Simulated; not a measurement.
CeNiAs: single-point calculation

The run: single-point calculation of CeNiAs (P-6m2, 3 atoms in the cell). Method and program: DFT, LDA, plane waves, norm-conserving potentials, Ueff = 6 eV on Ce f.

The structure derives from a Materials Project entry.

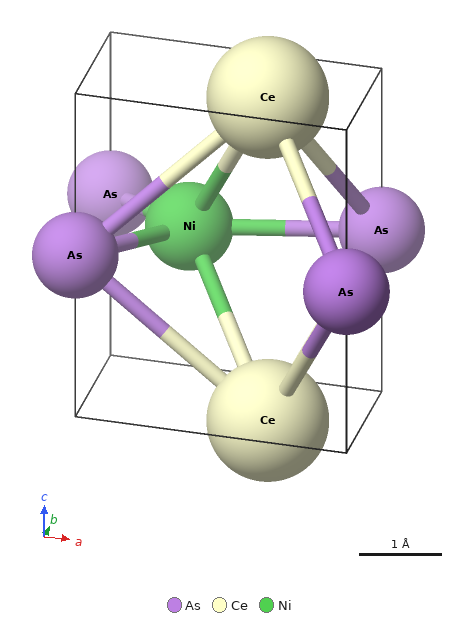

Fig. 1: The input geometry (ball-and-stick view of the cell of the calculation, seen at an oblique angle).

## The input
```yaml
crystal:
  lattice:
    - [4.095218658335, 2.886747397938e-11, 0.0]
    - [-2.047609329192, 3.546563392155, 0.0]
    - [0.0, 0.0, 4.0150916008]
  atoms:
    - { symbol: As, position: [0.0, 0.0, 0.5] }
    - { symbol: Ce, position: [0.6666666666667, 0.3333333333333, 0.0], spin: 1.0 }
    - { symbol: Ni, position: [0.3333333333333, 0.6666666666667, 0.5], spin: 0.8 }
basis:
  ecutwfc: 420
  ecutrho_ratio: 4
kpoints:
  mp_grid: { grid: [8, 8, 8] }
hamiltonian:
  xc: lda
  hubbard: { sites: [{ species: Ce, l: f, u_eff: 6.0 }] }
  pseudopotentials: { kind: nc, accuracy: standard }
scf:
  occupations: { method: gaussian, width: 0.05 }
output:
  forces: true
  stress: true
magnetization:
  spin_polarized: true
```

Launched with:
```bash
dft run input.yaml --threads 4 --pin off --max-ram 9216MiB --backend cpu --events-out ev --progress --plain --runs-dir out
```

## Output
```
Error: no pseudopotential record for Ce at [file] Nothing was run.
  By this build's list the table `kind: nc`, `accuracy: standard` of `hamiltonian.pseudopotentials` has no Ce in this build's library.
Fix: take Ce from another table that serves this run, or name a record of your own for Ce alone.
  `kind`, and `accuracy` or `source` (`level` with this project's own files alone, `core` of norm-conserving files with no table named), under `hamiltonian.pseudopotentials` apply to every element of the deck. For LDA this build's library has files of Ce, which may not all serve this run, under
    kind: paw      source: jth
  To change Ce alone, name a record of the deck's `kind` under `hamiltonian.pseudopotentials.paw`, as `Ce: <path>` (`python -m dft.pseudopotential add <file.upf> <file.paw>` makes one from a UPF file).
  `python` is the interpreter of the environment that holds the engine's wheel, or a checkout's `.venv/bin/python`.
```

## Outcome

- outcome: refused by the program
- space group (tolerance 0.01 Å): P-6m2 (187)
- hardware: 4 threads of Arm Neoverse V2, 24 GiB of memory available, shared host

## Diagnosis

Settings chosen away from the usual ones: hamiltonian.pseudopotentials = {"kind": "nc", "accuracy": "standard"}. The program refused the input: “no pseudopotential record for Ce at [file] Nothing was run. By this build's list the table `kind: nc`, `accuracy: standard` of `hamiltonian.pseudopotentials` has no Ce in this build's library. Fix: take Ce from another table that serves this run, or name a record of your own for Ce alone …”

The run behind this (3 atoms in its input) lasted 0.03 s of wall time on 4 threads of Arm Neoverse V2. The machine was shared with other jobs. The program was a development build.
